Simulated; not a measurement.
**Single-point calculation, with input and output: Ga$_{12}$H$_{10}$CN$_{12}$Cl$_{2}$O (part 1 of 2)**

The run: single-point calculation of Ga$_{12}$H$_{10}$CN$_{12}$Cl$_{2}$O (slab, 38 atoms in the cell). Method and program: DFT PBE+D3(BJ), scalar-relativistic, plane waves, PAW, no spin polarisation.

The structure derives from an entry of the Crystallography Open Database. It belongs to a series of runs on one base structure; here: the whole at its places in the relaxed adsorbed structure.

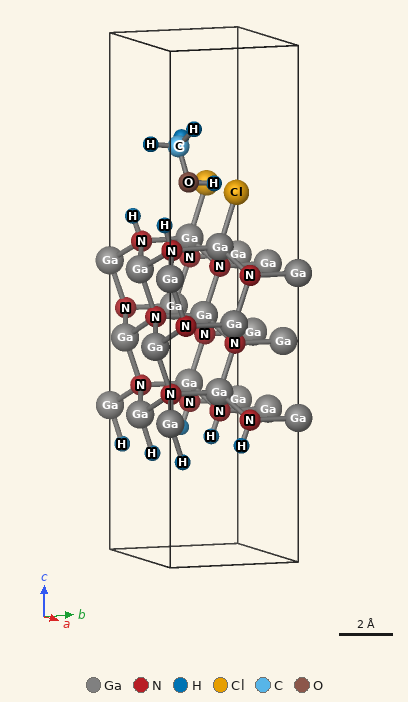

**Figure 1.** The structure as given in the input (ball-and-stick view of the cell of the calculation, with the vacuum cut short, seen slightly off an axis). An atom can appear more than once, as a periodic image.

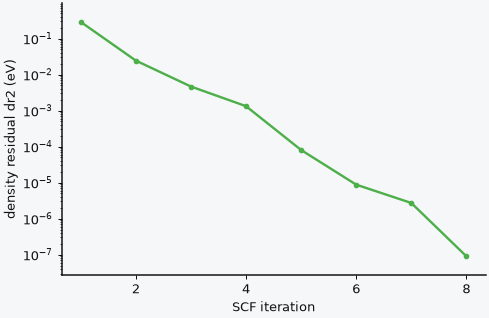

**Figure 2.** Convergence of the self-consistent field: density residual dr2 against the SCF iteration. The residual falls at every step.

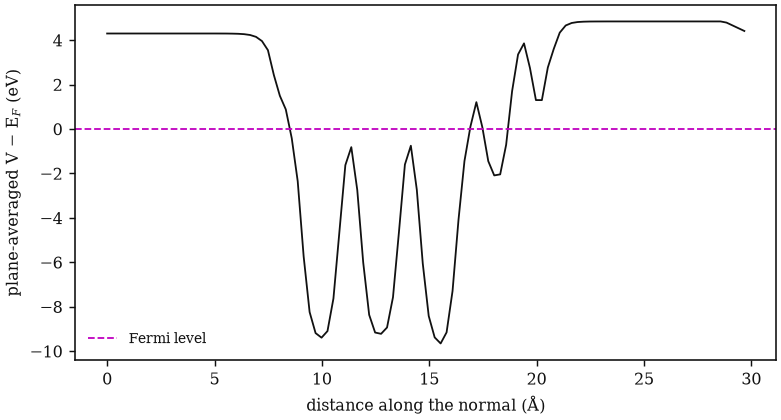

**Figure 3.** Plane average of the electrostatic potential energy of an electron across the cell, from the Fermi level. The vacuum level lies 4.84 eV above the Fermi level on the upper side and 4.30 eV on the lower.

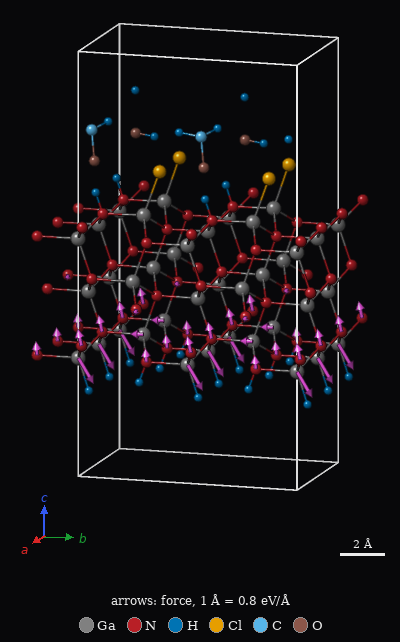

**Figure 4.** Forces on the atoms as pink arrows (ball-and-stick view of the 1 × 2 repeat of the cell, with the vacuum cut short, seen slightly off an axis; bonded neighbours outside the cell are drawn too); the smallest are left out. The largest act on Ga1 (1.12 eV/Å); Ga2 (1.11 eV/Å); N7, N8 (0.65 eV/Å); N3, N4 (0.54 eV/Å), among others. Atoms are counted from 1 in the order of the input and aren't labelled in the picture. The geometry is not a stationary point of this energy.

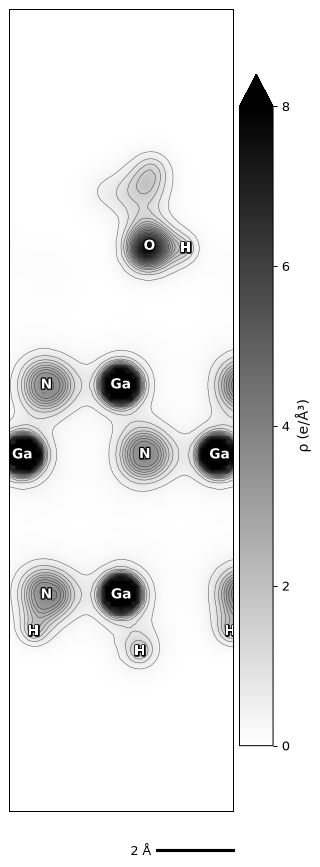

**Figure 5.** Valence pseudo-density on the (100) plane of the calculation cell, a cut from vacuum to vacuum. The section cuts through Ga, N, H and O sites. O–H (0.98 Å): the density is about 3.8 e/Å³ at the midpoint. N–H (1.02 Å): the density is about 2.8 e/Å³ at the midpoint, with its minimum of 2.2 e/Å³ about 0.8 Å from N. Ga–H (1.58 Å): the density is about 0.89 e/Å³ at the midpoint, with its minimum of 0.78 e/Å³ about 0.9 Å from Ga. Ga–N (1.96 Å): ρ is about 0.74 e/Å³ halfway. The density dies away to nearly zero in the vacuum. Core electrons are frozen (PAW), so the fields are smoothed inside the atomic spheres.

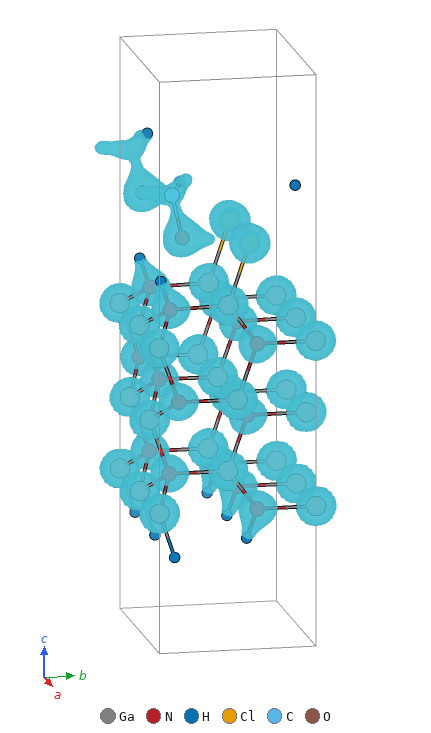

**Figure 6.** Isosurface of the valence pseudo-density at 1.5 e/Å³ (cyan), seen slightly off an axis. Sticks mark near contacts. At this value the density breaks into separate islands; it holds about 55 % of the electrons treated as valence (semicore included). On the grid the lowest density along these lines, outside the cores, is 2.2 e/Å³ (O–H, 0.98 Å), 2.2 e/Å³ (N–H, 1.02 Å), 1.9 e/Å³ (C–H, 1.10 Å) and 1.8 e/Å³ (C–O, 1.43 Å).

The input and output of the run follow.

### The input
```yaml
crystal:
  lattice:
    - [6.3931260417, 0.0, 0.0]
    - [0.0, 5.2085710379, 0.0]
    - [0.0, 0.0, 29.9522935026]
  atoms:
    - { symbol: Ga, position: [0.5, 0.000811033, 0.3159623959] }
    - { symbol: Ga, position: [0.0, 0.000811033, 0.3159623959] }
    - { symbol: "N", position: [0.5, 0.624188967, 0.3159623959] }
    - { symbol: "N", position: [0.0, 0.624188967, 0.3159623959] }
    - { symbol: Ga, position: [0.75, 0.500811033, 0.3467703292] }
    - { symbol: Ga, position: [0.25, 0.500811033, 0.3467703292] }
    - { symbol: "N", position: [0.75, 0.124188967, 0.3467703292] }
    - { symbol: "N", position: [0.25, 0.124188967, 0.3467703292] }
    - { symbol: Ga, position: [0.75, 0.000811033, 0.4083861959] }
    - { symbol: Ga, position: [0.25, 0.000811033, 0.4083861959] }
    - { symbol: "N", position: [0.75, 0.624188967, 0.4083861959] }
    - { symbol: "N", position: [0.25, 0.624188967, 0.4083861959] }
    - { symbol: Ga, position: [-9.49011e-05, 0.4993179038, 0.4393721425] }
    - { symbol: Ga, position: [0.499852061, 0.4989195514, 0.4393473302] }
    - { symbol: "N", position: [0.0001250764, 0.1232358365, 0.4396708047] }
    - { symbol: "N", position: [0.5000382021, 0.1226792576, 0.439995602] }
    - { symbol: Ga, position: [3.79685e-05, -0.0014351066, 0.5010891897] }
    - { symbol: Ga, position: [0.5005011264, -0.002213427, 0.5016404437] }
    - { symbol: "N", position: [-0.0003685919, 0.6245534496, 0.5008257107] }
    - { symbol: "N", position: [0.499213422, 0.6239340477, 0.5007091446] }
    - { symbol: Ga, position: [0.2498648461, 0.5042433932, 0.5320994444] }
    - { symbol: Ga, position: [0.7494725466, 0.5044509112, 0.5321958629] }
    - { symbol: "N", position: [0.2497029541, 0.1298931034, 0.5305545961] }
    - { symbol: "N", position: [0.7509265662, 0.1305848636, 0.5303984397] }
    - { symbol: H, position: [0.5000234642, 0.09681031, 0.2659329298] }
    - { symbol: H, position: [-3.2184e-06, 0.0969026157, 0.2659412323] }
    - { symbol: H, position: [0.4999976656, 0.5571725736, 0.2838176329] }
    - { symbol: H, position: [-2.34945e-05, 0.5572013203, 0.2838157313] }
    - { symbol: Cl, position: [0.243906521, 0.6402813182, 0.6011033383] }
    - { symbol: Cl, position: [0.7333914706, 0.6435074647, 0.6005123911] }
    - { symbol: H, position: [0.2428974838, 0.065094978, 0.5631301535] }
    - { symbol: H, position: [0.7599113701, 0.0691018309, 0.5632011458] }
    - { symbol: C, position: [0.9310012014, 0.0973104968, 0.6681379401] }
    - { symbol: O, position: [0.9951172799, 0.1462740291, 0.6233101921] }
    - { symbol: H, position: [1.0494896308, 0.1628974855, 0.6922899222] }
    - { symbol: H, position: [0.91184933, -0.1107535041, 0.671808103] }
    - { symbol: H, position: [0.7803824072, 0.1911070981, 0.6757216928] }
    - { symbol: H, position: [1.0274717356, 0.3293586711, 0.621359458] }
basis:
  ecutwfc: 420
kpoints:
  mp_grid: { grid: [3, 3, 1] }
hamiltonian:
  xc: pbe
  dispersion: d3bj
scf:
  occupations: { method: gaussian, width: 0.05 }
output:
  forces: true
  eigenvalues: true
  write_density: true
  volumetric_format: npy
efield:
  axis: 3
  dipole_correction: true
  ramp_width: 0.04
```

Launched with:
```bash
dft run input.yaml --threads 4 --pin off --max-ram 10240MiB --backend cpu --events-out ev --progress --plain --runs-dir out
```

### The program's output
```
Engine: dft, x86_64-unknown-linux-gnu
Pseudopotentials: kind: paw
Pseudopotential: Ga, paw, valence charge 13, recommended cutoff 420 eV (normal), Ga.paw
Pseudopotential: N, paw, valence charge 5, recommended cutoff 420 eV (normal), N.paw
Pseudopotential: H, paw, valence charge 1, recommended cutoff 420 eV (normal), H.paw
Pseudopotential: Cl, paw, valence charge 7, recommended cutoff 420 eV (normal), Cl.paw
Pseudopotential: C, paw, valence charge 4, recommended cutoff 420 eV (normal), C.paw
Pseudopotential: O, paw, valence charge 6, recommended cutoff 420 eV (normal), O.paw
Functional definition: PBE
  parameter kappa = 0.804
  parameter beta = 0.06672455060314922
  exchange = pbe_x(kappa = kappa, mu = beta*pi^2/3)
  correlation = pbe_c(beta = beta)
Crystal: 38 atoms, lattice volume = 997.383 Å³
Basis set: ecut = 420 eV, 19541 PW (Γ), exchange–correlation on 90×72×432 points (8 copies of the dense FFT grid, shifted against one another)
Bands: 163, of which v1, the nominal top of the filled ones, is band 125 counted from 1 (124 counted from 0)
Symmetry: 1 space group operations
Space group: P1 (ITA 1), of the structure as read, at distance tolerance 1.0e-4 Å
k-points: 5 of 9 (time reversal used)
Non-local potential: Ga, projectors of the file, l = 0: 2, l = 1: 2, l = 2: 3, l = 3: 1
Non-local potential: N, projectors of the file, l = 0: 2, l = 1: 2, l = 2: 1
Non-local potential: H, projectors of the file, l = 0: 2, l = 1: 1
Non-local potential: Cl, projectors of the file, l = 0: 2, l = 1: 2, l = 2: 2
Non-local potential: C, projectors of the file, l = 0: 2, l = 1: 2, l = 2: 1
Non-local potential: O, projectors of the file, l = 0: 2, l = 1: 2, l = 2: 1
PAW form: soft (Blöchl's): semilocal exchange-correlation on the pseudo side does not see the compensation charge
PAW one-centre angular grid: Ga, 590 points (default); XC on 64 Gauss nodes
PAW one-centre angular grid: N, 110 points (default); XC on 64 Gauss nodes
PAW one-centre angular grid: H, 110 points (default); XC on 64 Gauss nodes
PAW one-centre angular grid: Cl, 110 points (default); XC on 64 Gauss nodes
PAW one-centre angular grid: C, 110 points (default); XC on 64 Gauss nodes
PAW one-centre angular grid: O, 110 points (default); XC on 64 Gauss nodes
Initial density: superposition of atomic densities (neutral atoms: chi_scale 0, normalization atom), corrected by the library's trained network
Initial wavefunctions: pseudopotential atomic-orbital guess
Functional: x = pbe(κ = 0.804, μ = 0.2195149727645171), c = pbe(β = 0.06672455060314922)
SCF iter   1: F=—  HF=-53160.506284 eV  |F-HF|=—  |Δ(HF+E_count)|=         —  Δρ=2.13e-3  dr2=2.90e-1  ethr=1.77e-3  p=0.064 e·Å  D=1.16e-2 V/Å  ΔV_dip=-0.35 eV  dr2_dipole=5.25e-2  V_vac-E_F(+/−)=4.26/4.61 eV  ⟨swp⟩=6.0  Hψ=3468  notcnv=0  defer=98
efield: sawtooth ramp at fractional position 0.9591 (placed from the atoms, in the widest stretch of the axis that holds none; the zero of the levels goes with the place), width 0.0400; the density the first Hamiltonian is built on has a dipole p = 0.064 e·Å; the dipole correction subtracts the counter field D = 1.16e-2 V/Å, which shifts the + side's vacuum level by -0.35 eV against the − side's; the planar-averaged density in the ramp window peaks in size at 2.9e-6 e/Å³
preconditioner: auto → Resta (q_TF=auto, 2.166 Å⁻¹)  ε∞=2.3  [insulator: Δε(μ)=2.732 eV  Ē_g=16.181 eV  σ=0.050 eV  W_gap=1.00  n_scr=170 (ndim 8)  ℏωp=18.6 eV  f_vac=0.584  D(μ)=0.00/eV (n_scr^D=0)  ε∞_Penn≈2.3  vacuum switching on, ρ_ref=1.9e-2 e/Å³]
SCF iter   2: F=—  HF=-53160.440797 eV  |F-HF|=—  |Δ(HF+E_count)|=   6.55e-2  Δρ=1.50e-3  dr2=2.45e-2  ethr=1.16e-4  p=-0.103 e·Å  D=-1.87e-2 V/Å  ΔV_dip=0.56 eV  dr2_dipole=3.29e-4  V_vac-E_F(+/−)=4.80/4.24 eV  ⟨swp⟩=3.0  Hψ=1187  notcnv=0  defer=162
SCF iter   3: F=—  HF=-53160.437043 eV  |F-HF|=—  |Δ(HF+E_count)|=   3.75e-3  Δρ=5.89e-4  dr2=4.67e-3  ethr=9.82e-6  p=-0.088 e·Å  D=-1.60e-2 V/Å  ΔV_dip=0.48 eV  dr2_dipole=1.60e-4  V_vac-E_F(+/−)=4.80/4.32 eV  ⟨swp⟩=2.0  Hψ=1125  notcnv=0  defer=162
SCF iter   4: F=—  HF=-53160.437122 eV  |F-HF|=—  |Δ(HF+E_count)|=   7.98e-5  Δρ=3.45e-4  dr2=1.33e-3  ethr=1.87e-6  p=-0.095 e·Å  D=-1.72e-2 V/Å  ΔV_dip=0.52 eV  dr2_dipole=3.87e-5  V_vac-E_F(+/−)=4.83/4.31 eV  ⟨swp⟩=2.0  Hψ=1278  notcnv=0  defer=162
SCF iter   5: F=—  HF=-53160.437046 eV  |F-HF|=—  |Δ(HF+E_count)|=   7.65e-5  Δρ=8.93e-5  dr2=8.07e-5  ethr=5.34e-7  p=-0.101 e·Å  D=-1.83e-2 V/Å  ΔV_dip=0.55 eV  dr2_dipole=9.90e-7  V_vac-E_F(+/−)=4.84/4.30 eV  ⟨swp⟩=2.0  Hψ=1272  notcnv=0  defer=162
SCF iter   6: F=—  HF=-53160.437339 eV  |F-HF|=—  |Δ(HF+E_count)|=   2.93e-4  Δρ=3.34e-5  dr2=8.80e-6  ethr=3.23e-8  p=-0.100 e·Å  D=-1.82e-2 V/Å  ΔV_dip=0.54 eV  dr2_dipole=6.06e-9  V_vac-E_F(+/−)=4.84/4.30 eV  ⟨swp⟩=2.0  Hψ=1367  notcnv=0  defer=162
SCF iter   7: F=—  HF=-53160.437344 eV  |F-HF|=—  |Δ(HF+E_count)|=   4.97e-6  Δρ=1.60e-5  dr2=2.73e-6  ethr=3.52e-9  p=-0.100 e·Å  D=-1.82e-2 V/Å  ΔV_dip=0.54 eV  dr2_dipole=4.48e-10  V_vac-E_F(+/−)=4.84/4.30 eV  ⟨swp⟩=2.0  Hψ=1251  notcnv=0  defer=162
SCF iter   8: F=-53160.437344 eV  HF=-53160.437344 eV  |F-HF|=1.26e-7  |Δ(HF+E_count)|=   1.25e-7  Δρ=3.39e-6  dr2=9.04e-8  ethr=4.00e-11  p=-0.100 e·Å  D=-1.82e-2 V/Å  ΔV_dip=0.54 eV  dr2_dipole=4.40e-9  V_vac-E_F(+/−)=4.84/4.30 eV  ⟨swp⟩=21.2  Hψ=5727  notcnv=0
SCF 1 converged in 8 iterations: F = -53160.437344 eV  dr2 = 9.04e-8
  greatest PAW one-centre occupation: 0.995 electrons in one spin orbital (limit 2), on the Ga atom at site 4 (counted from 0), in its partial waves of l = 2
SCF converged after 8 iterations
Free energy (F): -53160.437344 eV
Harris-Foulkes:  -53160.437344 eV  (|F-HF|=1.26e-7)
Internal energy: -53160.437344 eV  (E = F + TS)
E sigma→0 (E₀):  -53160.437344 eV
Fermi energy:    0.526548 eV
Dipole field:    D = -0.018155 V/Å  (p = -0.100068 e·Å, saw-weighted, corrected)
Work function:   Φ+ = 4.8426 eV   Φ− = 4.2989 eV
Levels:          The Fermi level and band energies are counted from a zero that moves with the ramp; work functions are not
--- Per-component energies (eV) ---
  E_band       = -2615.449292
  E_kinetic    = 3693.222731
  E_local      = -394667.900980  (includes V_loc(G=0)·N_el)
  E_nonlocal   = 5838.991917
  E_hartree    = 194967.069171
  E_xc         = -1968.670742
  E_vxc        = -2119.002311  (∫ρ·V_xc dr)
  E_paw        = -27025.344879  (= ΣΔE_a)
  E_vpaw       = -5290.246171  (= ΣTr[D̂ρ^β])
  E_aug_tail   = -0.009509  (compensation charges beyond the density's cutoff)
  E_efield     = 0.000908  (sawtooth field / dipole correction)
  E_vefield    = -4.621064  (∫n·V_field dr)
  E_ewald      = 166008.003898
  E_disp       = -5.799859  (pairwise vdW)
  E_smearing   = -0.000000  (= −TS)
  E_closure    = 0.000000  (closes the sum)
  Σ components = -53160.437344   (vs F -53160.437344, Δ=0.00e0)
```

The PBE+D3(BJ) single point behind this (38 atoms in its input) took 34 s on 4 threads of Intel Xeon Platinum 8259CL (Skylake/Cascade Lake), with a peak memory of 3.3 GiB. The host was shared, so the time is rough. The program was a development build.
